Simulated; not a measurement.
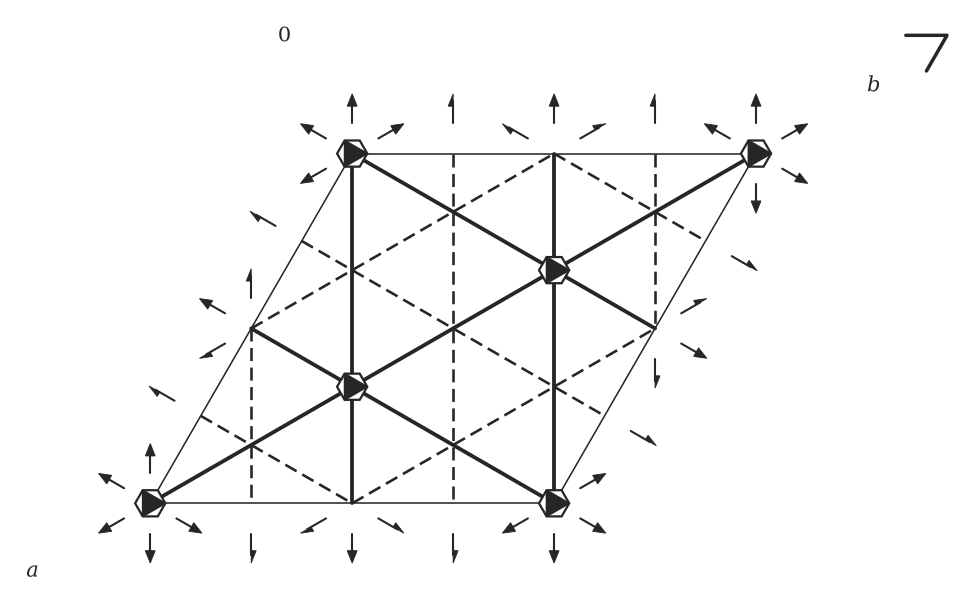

Symmetry elements of a space group, projected down c, computed from the operations of a computed or model structure of composition HfS.

Graphical symbols as in the International Tables (origin upper left, heights as fractions; handed screw axes are marked by their printed symbols).

### Identify the space group.

P-6m2 (No. 187); primitive hexagonal, point group -6m2, 12 general positions a cell.

### List the elements shown.

−6 axes along c at (0, 0), (1/3, 2/3), (2/3, 1/3); mirror planes holding c and [1 2 0] or [2 1 0] or [−1 1 0]; in-plane glide planes holding c and [1 2 0] or [2 1 0] or [−1 1 0]; a mirror plane normal to c at height 0; 2 axes along [1 2 0] at height 0; 2 axes along [2 1 0] at height 0; 2 axes along [−1 1 0] at height 0; 2₁ axes along [1 2 0] at height 0; 2₁ axes along [2 1 0] at height 0; 2₁ axes along [−1 1 0] at height 0. Heights repeat every half period; positions are (a, b) fractions, modulo 1.

### Write the general positions (in any order).

x, y, z
−x+y, −x, −z
−y, x−y, z
x, y, −z
−x+y, −x, z
−y, x−y, −z
−y, −x, −z
x, x−y, z
−x+y, y, −z
−y, −x, z
x, x−y, −z
−x+y, y, z

Timing: a run of the PBE cell relaxation behind this (2 atoms in its input) took 92 s of wall time on one thread of AMD EPYC 7571, with a peak memory of 0.46 GiB. Launch command: `dft run input.yaml --threads 1 --pin off --max-ram 2560MiB --backend cpu --events-out ev --progress --plain --runs-dir out`. The host was shared, and the program was a development build.
